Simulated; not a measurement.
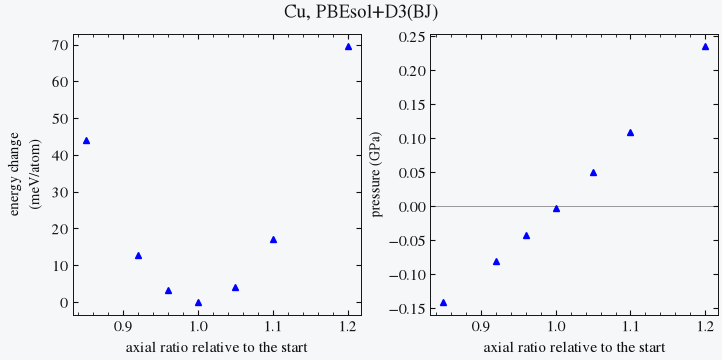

The figure shows the energy change and pressure against relative axial ratio for Cu, space group P2/m (No. 10).

Starting cell:
```
CELL_PARAMETERS angstrom
11.56832 0.00000 0.00000
0.00000 2.25464 0.00000
-4.59485 0.00000 21.74316
ATOMIC_POSITIONS crystal
Cu 0.50000 0.50000 0.50000
```

How it was computed, with an electronic-structure code: deformation of a crystal at fixed volume, lengths along the axis scaled against those across it, fractional coordinates fixed, by plane-wave density functional theory with PAW datasets, free energies less that of the undisturbed cell, pressure positive in compression; scalar-relativistic. Level: PBEsol with D3(BJ), no spin polarisation.

wave cutoff 420 eV; k mesh 6×30×4; occupations Gaussian; smearing width 0.15 eV; k shift (0, 0, 0) (mesh steps); start relaxed; path axial; axis direction (0, 0, 1) (Cartesian unit vector).

Question: Where does the curve of the energy change have its lowest point?

Answer: The lowest computed point is at relative axial ratio 1.00 (0.00 meV/atom).

Question: Read off the course of the pressure.

Answer: It rises from −0.141 GPa at relative axial ratio 0.85 to 0.235 GPa at 1.20, and changes sign near 1.00.

Limits of the calculation: the atomic fractions, and in a volume scan the shape, are frozen while scaling, which makes layered, chain and framework solids too stiff.

Timing: 7 of the runs behind this (PBEsol+D3(BJ) single point) took 45 to 64 s of wall time each (median 53 s), on one thread of Intel Xeon 6975P-C (Granite Rapids). Launch command: `dft run input.yaml --threads 1 --pin off --max-ram 2560MiB --backend cpu --events-out ev --progress --plain --runs-dir out`. The hosts were shared, so the times are rough. The program was a development build.
